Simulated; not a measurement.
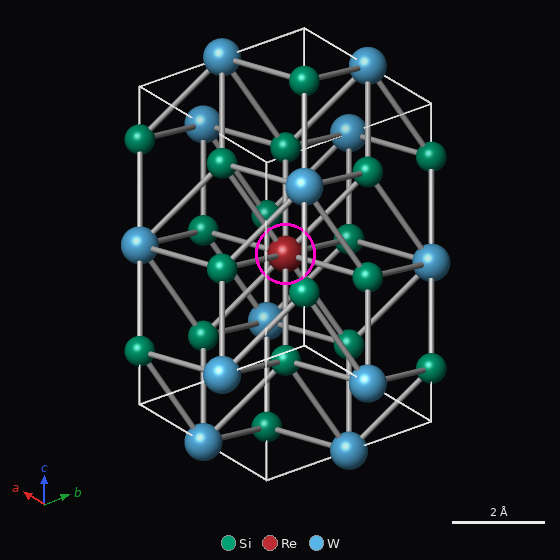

The image is a ball-and-stick drawing of a crystal, viewed from a general direction. One supercell is framed, with atoms on its boundary repeated. The host is Si2W, in a cell of 12 sites, and the cell is neutral. A ring marks the defect's site.

Q: Where does the cell differ from the host, and how?

A: Rhenium on a tungsten site (a substitutional impurity). It is bonded to ten Si at about 2.6 Å. Some metal-metal contacts may not be counted.

The atoms were relaxed in the host's cell with the program, DFT PBE, scalar-relativistic, plane waves, PAW.

The PBE relaxation behind this (12 atoms in its input) needed 21 s of wall time on 4 threads of AMD EPYC (Zen 3), with a peak memory of 0.64 GiB. The machine was shared, and the program was a development build.
